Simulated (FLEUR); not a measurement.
## A series of single points on Pd

System: Pd (Im-3m, 1 atom in the cell).
Method: Kohn-Sham DFT of a periodic cell, PBEsol, all-electron, no spin polarisation (FLEUR MaX-R8.1 (later development tree)).

The 7 runs differ only in the geometry, by an even scaling of the cell at fixed fractional positions. The structure derives from a Materials Project entry.

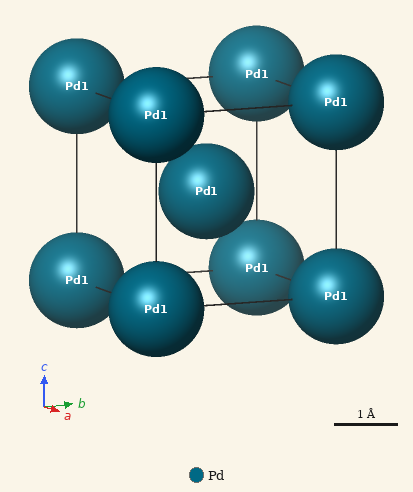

Figure 1. The structure of run 4 (spheres-only view of the cell 2 times as large as that of the calculation, set on its symmetry axes, seen slightly off an axis; atoms are numbered from 1 in the order of the input). An atom can appear more than once, as a periodic image.

## Input of run 4
```
<?xml version="1.0" encoding="UTF-8" standalone="no"?>
<fleurInput fleurInputVersion="0.39">
   <comment>
      Pd                                                                                                  
   </comment>
   <calculationSetup>
      <cutoffs Kmax="4.21" Gmax="13.0" GmaxXC="13.0" numbands="0"/>
      <scfLoop itmax="60" minDistance="0.00001" maxIterBroyd="15" imix="Anderson" alpha="0.05" precondParam="0.0" spinf="2.0" sdNocoIR="T"/>
      <coreElectrons ctail="T" frcor="F" kcrel="0" coretail_lmax="0"/>
      <xcFunctional name="PBEs" relativisticCorrections="F"/>
      <magnetism jspins="1"/>
      <soc l_soc="F" theta="0.0" phi="0.0" spav="F"/>
      <expertModes spex="0" secvar="F"/>
      <geometryOptimization l_f="T" forcealpha="1.0" forcemix="BFGS" epsdisp="0.0005" epsforce="0.0002"/>
      <ldaU l_linMix="F" mixParam="0.05" spinf="1.0"/>
   </calculationSetup>
   <cell>
      <bzIntegration valenceElectrons="18.0" mode="hist" fermiSmearingEnergy="0.00183747">
         <kPointListSelection listName="default-1"/>
         <!-- k-points included here -->
         <xi:include xmlns:xi="http://www.w3.org/2001/XInclude" href="kpts.xml"> </xi:include>
      </bzIntegration>
      <!-- symmetry operations included here -->
      <xi:include xmlns:xi="http://www.w3.org/2001/XInclude" href="sym.xml"> </xi:include>
      <bulkLattice scale="1.0">
         <bravaisMatrix>
            <row-1>   -2.9711804809122127     2.9711804809122127     2.9711804809122127</row-1>
            <row-2>    2.9711804809122127    -2.9711804809122127     2.9711804809122127</row-2>
            <row-3>    2.9711804809122127     2.9711804809122127    -2.9711804809122127</row-3>
         </bravaisMatrix>
      </bulkLattice>
   </cell>
   <atomSpecies>
      <species name="Palladium (Pd)" element="Pd" atomicNumber="46">
         <mtSphere radius="2.33" gridPoints="787" logIncrement="0.016"/>
         <atomicCutoffs lmax="10" lnonsphr="10"/>
         <electronConfig flipSpins="F">
            <coreConfig>(1s1/2) (2s1/2) (2p1/2) (2p3/2) (3s1/2) (3p1/2) (3p3/2) (3d3/2) (3d5/2)</coreConfig>
            <valenceConfig>(4s1/2) (4p1/2) (4p3/2) (5s1/2) (4d3/2) (4d5/2)</valenceConfig>
            <stateOccupation state="(5s1/2)" spinUp="0.500000" spinDown="0.500000"/>
            <stateOccupation state="(4d3/2)" spinUp="1.800000" spinDown="1.800000"/>
            <stateOccupation state="(4d5/2)" spinUp="2.700000" spinDown="2.700000"/>
         </electronConfig>
         <energyParameters s="5" p="5" d="4" f="4"/>
         <lo type="SCLO" l="0" n="4" eDeriv="0"/>
         <lo type="SCLO" l="1" n="4" eDeriv="0"/>
         <lo type="SCLO" l="1" n="4" eDeriv="1"/>
         <lo type="SCLO" l="2" n="4" eDeriv="2"/>
         <lo type="SCLO" l="3" n="4" eDeriv="2"/>
      </species>
   </atomSpecies>
   <atomGroups>
      <atomGroup species="Palladium (Pd)">
         <relPos label="                   1">.0000000000 .0000000000 .0000000000</relPos>
         <force calculate="T" relaxXYZ="TTT"/>
      </atomGroup>
   </atomGroups>
   <output dos="F" band="F" slice="F">
      <checks vchk="F" cdinf="F"/>
      <bandDOS minEnergy="-.5*Htr" maxEnergy="0.5*Htr" sigma="0.015" storeEVData="T"/>
      <vacuumDOS vacdos="F" integ="F" star="F" nstars="0" locx1="0.0" locy1="0.0" locx2="0.0" locy2="0.0" nstm="0" tworkf="0.0"/>
      <unfoldingBand unfoldBand="F" supercellX="1" supercellY="1" supercellZ="1"/>
      <plotting iplot="0" polar="F">
         <plot TwoD="T" vec1="  1.0  0.0  0.0" vec2="  0.0  1.0  0.0" vec3="  0.0  0.0  1.0" zero="  0.0  0.0  0.0" file="plot"/>
      </plotting>
      <chargeDensitySlicing numkpt="0" minEigenval="0.0" maxEigenval="0.0" nnne="0" pallst="F"/>
      <specialOutput eonly="F"/>
      <moessbauerParams electricFieldGradient="T" isomerShift="T" coreHyperfine="T" valenceHyperfine="T"/>
      <magneticCircularDichroism mcd="F" energyLo="-10.0" energyUp="0.0"/>
   </output>
  <!-- We include the file relax.xml here to enable relaxations (see documentation) -->
  <xi:include xmlns:xi="http://www.w3.org/2001/XInclude" href="relax.xml"> <xi:fallback/> </xi:include>
</fleurInput>
```

Command:
```bash
inpgen -f crystal.txt -profile fastHighL; fleur_MPI
```

Run 2 has the same physical settings and fractional positions; its lattice vectors (Å) are:
```
  -1.551031    1.551031    1.551031
   1.551031   -1.551031    1.551031
   1.551031    1.551031   -1.551031
```

## Results, with one run withheld

```csv
run,volume per atom (Å³),"free energy per atom, from the lowest run given (meV)"
1,14.614,0.00
2,14.925,?
3,15.236,13.18
4,15.547,29.85
5,15.858,52.09
6,16.169,79.01
7,16.480,110.31
```

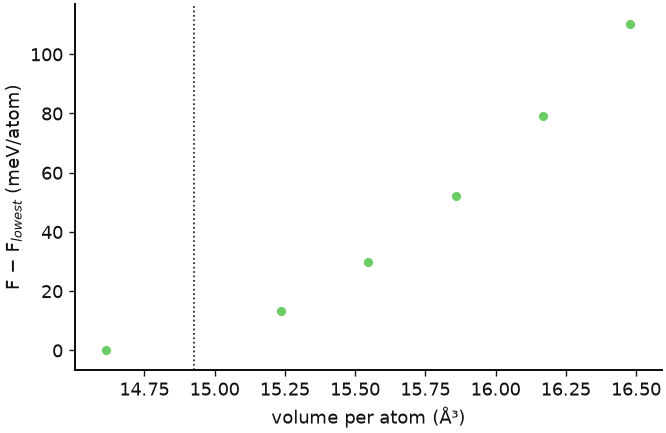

Figure 2. Free energy per atom of the runs given; the dotted line marks run 2.

Estimate the energy of run 2 from the others.

A cubic polynomial in V^(−2/3) (the Birch–Murnaghan form), fitted to the 6 runs given, misses them by at most 0.06 meV per atom. With x = V^(−2/3) − 0.15996 Å⁻², it reads F = 35.313 − 9905.6 x + 6.7079e+05 x² + 3.1683e+06 x³ (meV per atom). At run 2 it gives 2.94 meV per atom, and the run itself gives 3.03. The fit has its minimum at 14.654 Å³ per atom, where V d²F/dV² gives 200 GPa: the bulk modulus at this level, since symmetry fixes the shape and the positions.

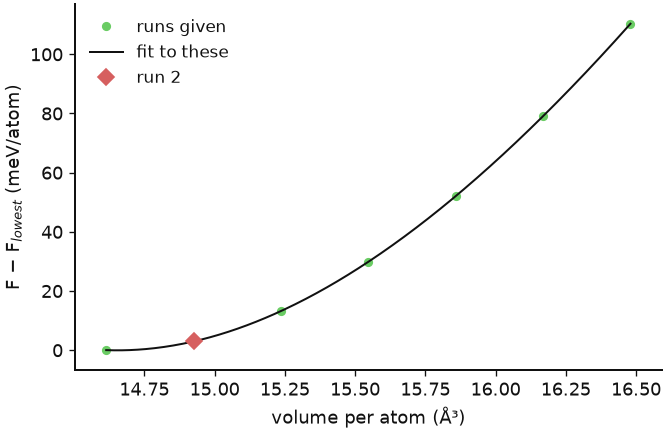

Figure 3. The fit and the withheld run.

## Output (run 2)
```
Welcome to FLEUR        (www.flapw.de)
      MaX-Release 8.1          (www.max-centre.eu)

 ========== k-point set info ==========
 Selected k-point list: default-1
 k-point list type: mesh
 12 x 12 x 12
 Number of k points: 72

 ------------Calculation Setup---------------------------
 Number of MPI-tasks      :            1
 Number of PE/node        :            1
 Number of OMP-threads    :            1
 Most efficient MPI parallelization for:
           1           2           3           4           6           8           9          12          18          24          36          72
 Additional eigenvalue parallelization possible
 Number of basis functions:          175
 Approximate size of matrices (H+S) per k-point:         0.000 GB
 --------------------------------------------------------

 Iteration:     1   Distance:      14.49289186 me/bohr^3

 Iteration:     2   Distance:      12.58460436 me/bohr^3

 Iteration:     3   Distance:       4.88222777 me/bohr^3

 Iteration:     4   Distance:       4.40591862 me/bohr^3

 Iteration:     5   Distance:       2.52767644 me/bohr^3

 Iteration:     6   Distance:       1.61242060 me/bohr^3

 Iteration:     7   Distance:       0.16721993 me/bohr^3

 Iteration:     8   Distance:       0.01929736 me/bohr^3

 Iteration:     9   Distance:       0.00792259 me/bohr^3

 Iteration:    10   Distance:       0.00121596 me/bohr^3

 Iteration:    11   Distance:       0.00093850 me/bohr^3

 Iteration:    12   Distance:       0.00005511 me/bohr^3

 Iteration:    13   Distance:       0.00003398 me/bohr^3

 Iteration:    14   Distance:       0.00000062 me/bohr^3

 ********************************************************************
 Run finished successfully
 Stop message:
   all done
 ********************************************************************
```

Wall-clock times: PBEsol equation of state (6 runs), 16 to 17 s each; PBEsol single point, 31 s. They ran on one thread of Arm Neoverse V1. This isn't a like-for-like benchmark. The hosts were shared with other jobs, which can slow a run.
